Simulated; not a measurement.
## Run report: Al₂Cu, single-point calculation

Al₂Cu (6 atoms in the cell), computed with DFT, PBEsol, plane waves, PAW, no spin polarisation.

The structure derives from a Materials Project entry. Some settings of this run were made unusual or wrong on purpose. Figures and captions count atoms from 1; the log counts them from 0 in places.

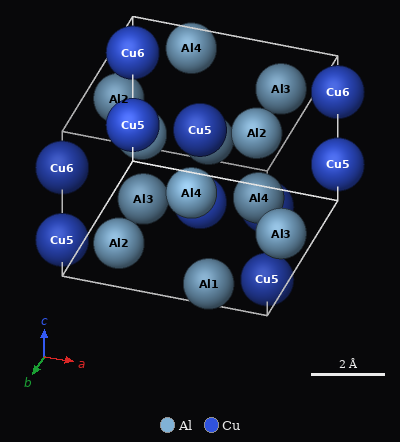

Fig. 1: The structure as given in the input (spheres-only view of the cell 2 times as large as that of the calculation, set on its symmetry axes, seen at an oblique angle; atoms are numbered from 1 in the order of the input).

Input file:
```yaml
crystal:
  lattice:
    - [-2.9961750204, 2.9961750204, 2.414350783]
    - [2.9961750204, -2.9961750204, 2.414350783]
    - [2.9961750204, 2.9961750204, -2.414350783]
  atoms:
    - { symbol: Al, position: [0.8406606825, 0.6593393175, 0.5] }
    - { symbol: Al, position: [0.6593393175, 0.1593393175, 0.8186786349] }
    - { symbol: Al, position: [0.3406606825, 0.8406606825, 0.1813213651] }
    - { symbol: Al, position: [0.1593393175, 0.3406606825, 0.5] }
    - { symbol: Cu, position: [0.25, 0.25, 0.0] }
    - { symbol: Cu, position: [0.75, 0.75, 0.0] }
basis:
  ecutwfc: 420
kpoints:
  mp_grid: { grid: [10, 10, 10] }
hamiltonian:
  xc: pbesol
scf:
  occupations: { method: gaussian, width: 0.1 }
  convergence: { dr2_threshold: 1.0e-14 }
  max_iter: 60
output:
  forces: true
  eigenvalues: true
  stress: true
```

Machine: 2 threads of Intel Xeon (Sapphire Rapids), 32 GiB of memory available, shared host.

Launch command:
```bash
dft run input.yaml --threads 2 --pin off --max-ram 5120MiB --backend cpu --events-out ev --progress --plain --runs-dir out
```

What the program printed:
```
Engine: dft, x86_64-unknown-linux-gnu
Pseudopotentials: kind: paw
Pseudopotential: Al, paw, valence charge 3, recommended cutoff 420 eV (normal), Al.paw
Pseudopotential: Cu, paw, valence charge 19, recommended cutoff 420 eV (normal), Cu.paw
Functional definition: PBEsol
  exchange = pbesol_x
  correlation = pbesol_c
Crystal: 6 atoms, lattice volume = 86.695 Å³
Basis set: ecut = 420 eV, 1681 PW (Γ), exchange–correlation on 72×72×72 points (8 copies of the dense FFT grid, shifted against one another)
Bands: 31, of which v1, the nominal top of the filled ones, is band 25 counted from 1 (24 counted from 0)
Symmetry: 16 space group operations
Space group: I4/mcm (ITA 140), of the structure as read, at distance tolerance 4.4e-5 Å
k-points: 102 of 1000
Non-local potential: Al, projectors of the file, l = 0: 2, l = 1: 2, l = 2: 1
Non-local potential: Cu, projectors of the file, l = 0: 3, l = 1: 2, l = 2: 3, l = 3: 1
PAW form: soft (Blöchl's): semilocal exchange-correlation on the pseudo side does not see the compensation charge
PAW frozen core: Al, regenerated for the run's functional, and the local potential with it (the file was generated under x = pbe(κ = 0.804, μ = 0.2195149727645171), c = pbe(β = 0.06672455060314922))
PAW frozen core: Cu, regenerated for the run's functional, and the local potential with it (the file was generated under x = pbe(κ = 0.804, μ = 0.2195149727645171), c = pbe(β = 0.06672455060314922))
PAW one-centre angular grid: Al, 110 points (default); XC on 64 Gauss nodes
PAW one-centre angular grid: Cu, 590 points (default); XC on 64 Gauss nodes
Initial density: superposition of atomic densities (neutral atoms: chi_scale 0, normalization atom), corrected by the library's trained network
Initial wavefunctions: pseudopotential atomic-orbital guess
Functional: x = pbesol(κ = 0.804, μ = 0.12345679012345678), c = pbesol(β = 0.046)
SCF iter   1: F=—  HF=-15276.802819 eV  |F-HF|=—  |Δ(HF+E_count)|=         —  Δρ=5.09e-3  dr2=1.23e-2  ethr=1.77e-3  ⟨swp⟩=7.9  Hψ=15916  notcnv=0  defer=1
preconditioner: auto → Kerker (q_TF=auto, 2.489 Å⁻¹)  [metal: Δε(μ)=0.006 eV  Ē_g=7.286 eV  σ=0.100 eV  W_gap=0.03  n_scr=16 (ndim 8)  ℏωp=23.3 eV  f_vac=0.000  D(μ)=1.84/eV (n_scr^D=12)]
SCF iter   2: F=—  HF=-15276.798658 eV  |F-HF|=—  |Δ(HF+E_count)|=   4.16e-3  Δρ=1.43e-3  dr2=4.75e-3  ethr=2.46e-5  ⟨swp⟩=2.3  Hψ=6076  notcnv=0  defer=2
SCF iter   3: F=—  HF=-15276.797990 eV  |F-HF|=—  |Δ(HF+E_count)|=   6.68e-4  Δρ=9.61e-4  dr2=1.80e-3  ethr=9.50e-6  ⟨swp⟩=1.1  Hψ=3039  notcnv=0  defer=2
SCF iter   4: F=—  HF=-15276.797543 eV  |F-HF|=—  |Δ(HF+E_count)|=   4.47e-4  Δρ=3.01e-4  dr2=2.27e-4  ethr=3.59e-6  ⟨swp⟩=2.2  Hψ=4432  notcnv=0  defer=2
SCF iter   5: F=—  HF=-15276.797486 eV  |F-HF|=—  |Δ(HF+E_count)|=   5.71e-5  Δρ=6.31e-5  dr2=9.38e-6  ethr=4.55e-7  ⟨swp⟩=2.0  Hψ=4494  notcnv=0  defer=2
SCF iter   6: F=—  HF=-15276.797483 eV  |F-HF|=—  |Δ(HF+E_count)|=   3.09e-6  Δρ=7.98e-6  dr2=6.63e-8  ethr=1.88e-8  ⟨swp⟩=2.0  Hψ=4631  notcnv=0  defer=2
SCF iter   7: F=—  HF=-15276.797483 eV  |F-HF|=—  |Δ(HF+E_count)|=   5.71e-8  Δρ=3.87e-6  dr2=1.01e-8  ethr=1.33e-10  ⟨swp⟩=2.0  Hψ=4750  notcnv=0  defer=2
SCF iter   8: F=—  HF=-15276.797483 eV  |F-HF|=—  |Δ(HF+E_count)|=   2.07e-9  Δρ=3.85e-7  dr2=1.29e-10  ethr=2.03e-11  ⟨swp⟩=2.4  Hψ=4430  notcnv=0  defer=2
SCF iter   9: F=—  HF=-15276.797483 eV  |F-HF|=—  |Δ(HF+E_count)|=  1.13e-10  Δρ=1.42e-7  dr2=1.39e-11  ethr=2.58e-13 (applied; sched 1.00e-12)  ⟨swp⟩=2.0  Hψ=5591  notcnv=0  defer=111
SCF iter  10: F=—  HF=-15276.797483 eV  |F-HF|=—  |Δ(HF+E_count)|=    0.00e0  Δρ=2.42e-8  dr2=5.50e-13  ethr=2.77e-14 (applied; sched 1.00e-12)  ⟨swp⟩=2.3  Hψ=4774  notcnv=0  defer=130
SCF iter  11: F=-15276.797483 eV  HF=-15276.797483 eV  |F-HF|=1.82e-12  |Δ(HF+E_count)|=  1.82e-12  Δρ=3.12e-9  dr2=9.67e-15  ethr=1.00e-12  ⟨swp⟩=5.9  Hψ=13753  notcnv=0
SCF 1 converged in 11 iterations: F = -15276.797483 eV  dr2 = 9.67e-15
  greatest PAW one-centre occupation: 1.000 electrons in one spin orbital (limit 2), on the Cu atom at site 5 (counted from 0), in its partial waves of l = 0
```

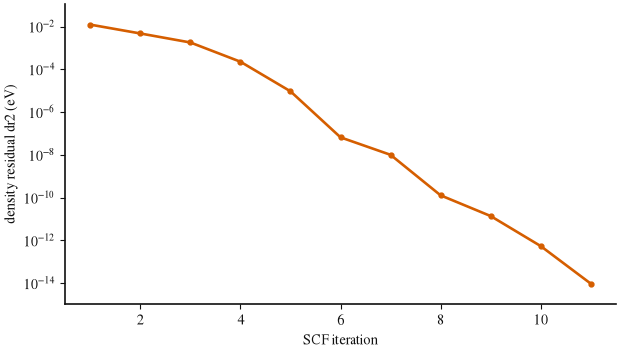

Fig. 2: Convergence of the self-consistent field: density residual dr2 against the SCF iteration. The residual falls at every step.

```
SCF converged after 11 iterations
Free energy (F): -15276.797483 eV
Harris-Foulkes:  -15276.797483 eV  (|F-HF|=1.82e-12)
Internal energy: -15276.788255 eV  (E = F + TS)
E sigma→0 (E₀):  -15276.792869 eV
Entropy (-TS):   -0.009228 eV (-1.538 meV/atom)
Fermi energy:    10.676398 eV
--- Per-component energies (eV) ---
  E_band       = -917.230129
  E_kinetic    = 694.484824
  E_local      = -12361.391894  (includes V_loc(G=0)·N_el)
  E_nonlocal   = 813.047152
  E_hartree    = 5592.315038
  E_xc         = -339.086832
  E_vxc        = -351.997637  (∫ρ·V_xc dr)
  E_paw        = -5061.968316  (= ΣΔE_a)
  E_vpaw       = -896.003181  (= ΣTr[D̂ρ^β])
  E_aug_tail   = 0.000525  (compensation charges beyond the density's cutoff)
  E_ewald      = -4614.677712
  E_core_change = 0.488960  (= ΣΔE_core)
  E_smearing   = -0.009228  (= −TS)
  E_closure    = 0.000000  (closes the sum)
  Σ components = -15276.797483   (vs F -15276.797483, Δ=0.00e0)
--- Forces (eV/Å), atoms counted from 1 ---
  atom   1  Al    -0.00004240     0.00004240     0.00000000
  atom   2  Al    -0.00004240    -0.00004240     0.00000000
  atom   3  Al     0.00004240     0.00004240    -0.00000000
  atom   4  Al     0.00004240    -0.00004240    -0.00000000
  atom   5  Cu    -0.00000000     0.00000000     0.00000000
  atom   6  Cu    -0.00000000    -0.00000000    -0.00000000
  max |Σ_I F_I| component: 1.99e-17 eV/Å
--- Stress (GPa, compression-positive) ---
       -0.000928       0.000000       0.000000
        0.000000      -0.000928      -0.000000
        0.000000      -0.000000       0.010332
  P = ⅓ Tr σ = 0.0028 GPa (0.028 kbar)
--- Band table (eV; the first three rows and the last of 102) ---
  k-point 0: bands = ["-102.8057", "-102.7955", "-60.3345", "-60.3345", "-60.3246", "-60.3246", "-60.3211", "-60.2135", "-0.2985", "5.2265", "5.4231", "5.4231", "5.4377", "6.3855", "6.5211", "6.8353", "7.1480", "7.4253", "7.4253", "7.6670", "7.6670", "8.6988", "9.2049", "9.4121", "9.4121", "9.8514", "10.4622", "10.7657", "12.2197", "12.2197", "12.3273"]
  k-point 1: bands = ["-102.8057", "-102.7955", "-60.3345", "-60.3345", "-60.3246", "-60.3246", "-60.3211", "-60.2135", "-0.2149", "5.1010", "5.4035", "5.4130", "5.4499", "6.3374", "6.5357", "6.7993", "7.0266", "7.0645", "7.4246", "7.4253", "7.7848", "9.0167", "9.1073", "9.1380", "9.5175", "10.0112", "10.7201", "11.2055", "12.4618", "12.4956", "12.5162"]
  k-point 2: bands = ["-102.8057", "-102.7955", "-60.3346", "-60.3345", "-60.3246", "-60.3246", "-60.3211", "-60.2135", "0.0351", "4.5039", "5.3532", "5.4396", "5.5254", "6.2349", "6.4912", "6.5782", "6.6367", "6.9650", "7.4226", "7.4254", "8.0878", "8.6125", "8.6181", "9.3218", "9.7248", "9.9650", "11.8874", "12.0991", "13.0061", "13.0674", "13.1638"]
  k-point 101: bands = ["-102.8057", "-102.7955", "-60.3346", "-60.3346", "-60.3246", "-60.3246", "-60.3212", "-60.2135", "3.5169", "3.6212", "3.7605", "3.7605", "5.2141", "5.7437", "5.7437", "6.0148", "6.1700", "6.4680", "6.4698", "6.8152", "7.3087", "7.4177", "7.4177", "8.8751", "13.2801", "13.6152", "13.6152", "14.0637", "14.8567", "15.5104", "15.5104"]
```

What the run reported:

```csv
quantity,value
outcome,converged
space group (tolerance 0.01 Å),I4/mcm (140)
electrons treated,50
free energy,−15276.7975 eV
Fermi energy,10.676 eV
gap on the k-point mesh,none (metallic)
pressure,0.00 GPa
largest force (length of the vector),under 0.001 eV/Å
wall time,11 s (CPU time 22 s)
peak memory,0.56 GiB
```

Notes:

A setting was made wrong on purpose: an extremely tight threshold (`scf.convergence.dr2_threshold`). The threshold was met all the same, at the cost of more iterations.
